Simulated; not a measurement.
A series of calculations on Li32BO16

## 1. Relaxation

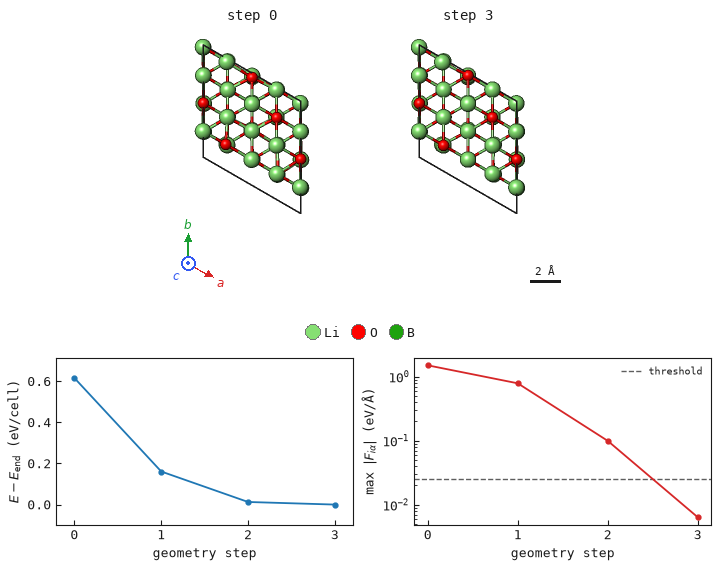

First and last geometry of a relaxation of a defect cell of composition Li32BO16 (cell charge +1), with the history of the run. Style: ball-and-stick. Shown: the cell of the calculation (origin shifted), along the c axis.

Case: B interstitial, charge +1, atoms relaxed at the host's cell.

Level of theory: DFT PBE, scalar-relativistic, plane waves, PAW. (plane-wave cutoff 420 eV; k-point mesh 2 × 2 × 2; occupations gaussian; smearing width 0.01 eV; mesh shifted by (0.5, 0.5, 0.5); no spin polarisation; atoms relaxed in a fixed cell; force threshold 0.025 eV/Å; at most 45 steps)

Did the run converge, and what did it change?

Answer. It converged. The energy falls by 0.616 eV per cell of the calculation in 3 geometry steps. Largest force component: 1.5 eV/Å at the start, 0.0064 eV/Å at the end. The largest moves, 0.17 Å, are those of O atoms. Largest moves by element: O 0.17 Å, Li 0.04 Å. B stays in place. The cell doesn't change. Some distances before and after: Li–O 1.924 → 2.014 Å, Li–Li 2.375 → 2.456 Å, Li–O 2.128 → 2.056 Å, Li–Li 2.227 → 2.263 Å. Among the angles between lasting bonds that change: O–Li–O 112.1° → 106.4°, O–Li–B 72.4° → 67.7°, O–Li–O 108.5° → 112.3°.

```json
{"step": "0", "E − E(0), meV/atom": "0.00", "largest force component, eV/Å": "1.5013"}
{"step": "1", "E − E(0), meV/atom": "-9.28", "largest force component, eV/Å": "0.7868"}
{"step": "2", "E − E(0), meV/atom": "-12.31", "largest force component, eV/Å": "0.0995"}
{"step": "3", "E − E(0), meV/atom": "-12.57", "largest force component, eV/Å": "0.0064"}
```

Limits of the set-up: the periodic images lie only 8.0 Å apart, so the values are limited by the cell's size; the cell is charged, on a uniform background, and energies carry no finite-size correction.

## 2. Relaxation

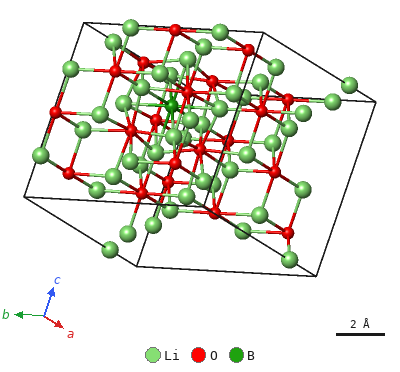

This is the input geometry for a relaxation of a defect cell of composition Li$_{32}$BO$_{16}$ (cell charge +3). The picture is a ball-and-stick view of the cell of the calculation (origin shifted), seen from a free direction.

Case: B interstitial, charge +3, atoms relaxed at the host's cell.

The calculation used DFT PBE, scalar-relativistic, plane waves, PAW.

(plane-wave cutoff 420 eV; k-point mesh 2 × 2 × 2; occupations gaussian; smearing width 0.01 eV; mesh shifted by (0.5, 0.5, 0.5); no spin polarisation; atoms relaxed in a fixed cell; force threshold 0.025 eV/Å; at most 45 steps)

```xyz
49
Lattice="4.6262 4.6262 -4.6262 -4.6262 -4.6262 -4.6262 -4.6262 4.6262 4.6262" Properties=species:S:1:pos:R:3 pbc="T T T"
Li   -3.4834    5.7690    3.4508
Li   -1.1428   -1.1428   -5.8016
Li   -3.5492    5.7032   -1.0769
Li   -3.4509    1.1428   -5.7690
Li   -1.1753    1.1428    1.1428
Li   -3.5492   -1.0770   -3.5493
Li   -1.1428    1.1753   -3.4834
Li    1.1428    3.4834   -3.4508
Li    3.5492    3.5492   -5.7031
Li   -5.7690    1.1428   -3.4508
Li   -3.4834    3.4509   -3.4834
Li   -1.1753    3.4834   -5.7690
Li   -3.4834    1.1753   -1.1428
Li   -1.1428    3.4509   -1.1428
Li   -5.7032    1.0770    1.0769
Li   -3.4509    3.4834    1.1428
Li   -1.0770   -1.0770   -3.5493
Li   -3.4834    5.7690    1.1754
Li   -5.7690    3.4834   -3.4508
Li   -1.1428    3.4509   -3.4834
Li    1.0770    3.5492   -5.7031
Li   -1.1428    1.1753   -1.1428
Li    1.1428    3.4834   -1.1754
Li   -1.1753    1.1428   -5.7690
Li   -3.5492   -3.5492   -3.5493
Li   -3.4834    3.4509   -1.1428
Li   -1.0770    5.7032   -1.0769
Li   -3.4509    1.1428    1.1428
Li   -1.1753    3.4834    1.1428
Li   -3.4834    1.1753   -3.4834
Li   -3.4509    3.4834   -5.7690
Li   -5.7690    1.1428   -1.1754
O    -6.9393    0.0000   -2.3131
O    -4.6262    2.3131   -2.3131
O    -2.3131    4.7616   -2.3131
O    -2.3131    0.0000   -6.9393
O     0.0000    0.0000    0.0000
O    -2.3131   -2.3131   -4.4910
O     0.0000    0.0000   -4.6262
O    -2.3131    6.9393   -0.1352
O    -4.7616    2.3131    2.3131
O    -4.6262    0.0000   -4.6262
O    -2.3131    2.3131   -4.6262
O    -4.4908   -2.3131   -2.3131
O    -2.3131   -0.1354   -2.3131
O     0.0000    2.3131   -2.3131
O    -4.6262    0.0000    0.0000
O    -2.3131    2.3131    0.0000
B    -2.3131   -2.3131   -2.3131
```

Predict the outcome.

Answer. The energy falls by 1.596 eV per cell of the calculation in 18 accepted moves (19 points after the start). Largest force component: 1.7 eV/Å at the start, 0.0054 eV/Å at the end. 1 step only repeated the SCF at the same geometry. The forces were under the threshold at step 5 (counted from 0), but the run went on from there. The largest moves, 0.44 Å, are those of O35, O41, O44 and O45. O41 goes along [0 1 1]. Largest moves by element: O 0.44 Å, Li 0.11 Å. B stays in place. The lattice vectors keep their values. Among the contacts that change: O35–B49 2.178 → 1.741 Å, Li11–O35 2.111 → 2.443 Å, Li15–Li27 2.472 → 2.675 Å, Li10–O40 2.111 → 1.989 Å. Bond angles that change, for instance: O35–Li27–O41 101.7° → 82.0°, O35–Li27–O42 116.4° → 125.9°, O37–Li31–O41 105.6° → 97.3°.

After the run, drawn alike:

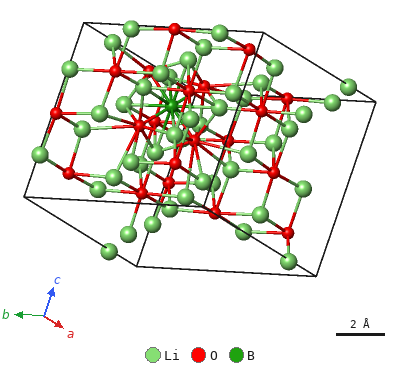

Limits of the set-up: the periodic images lie only 8.0 Å apart, so the values are limited by the cell's size; the cell is charged, on a uniform background, and energies carry no finite-size correction.

## 3. Defect

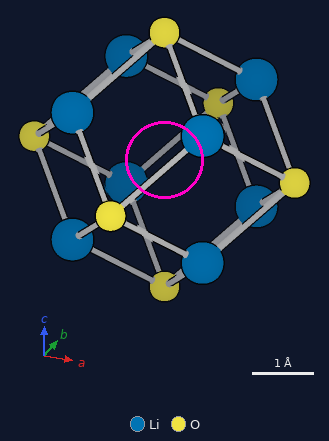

Perfect Li$_{2}$O. The picture is a ball-and-stick view of the atoms within 3.3 Å of one point, seen from a free direction.

The calculation used an electronic-structure code, DFT PBE, scalar-relativistic, plane waves, PAW. (plane-wave cutoff 420 eV; k-point mesh 2 × 2 × 2; occupations gaussian; smearing width 0.01 eV; mesh shifted by (0.5, 0.5, 0.5); no spin polarisation) The cell is small and the k-mesh coarse, so the numbers are rough. A uniform background neutralises the charged cell. The axes drawn are those of the host's conventional cell.

An extra boron atom is put between the host's atoms (an interstitial) at the ringed place, in charge state +1. The supercell has 48 sites, and the atoms are relaxed at the host's cell.

### How do the neighbours respond?

The B atom starts with 8 Li at 2.00 Å, 6 O at 2.31 Å around its place and ends with 8 Li at 2.13 Å, 6 O at 2.33 Å. Of the host's atoms, a lithium atom moves furthest from its site, by 0.12 Å.

The relaxed defect, seen from the same direction:

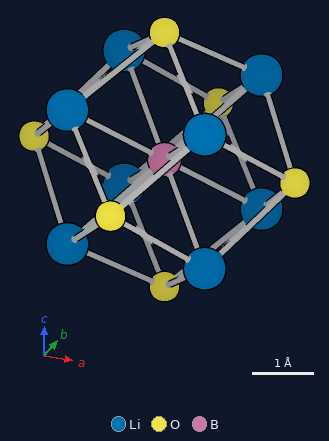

Wall-clock times, where recorded: PBE single point (48 atoms), 5.1 s on 4 threads of Arm Neoverse V1; PBE relaxation (2 runs, 49 atoms), 24 to 98 s each on 4 threads of Arm Neoverse V2. Launch command: `dft run input.yaml --threads 4 --pin off --max-ram 6144MiB --backend cpu --events-out ev --progress --plain --runs-dir out`. Each time covers all that its run computed. The machines were shared with other jobs. The program was a development build.
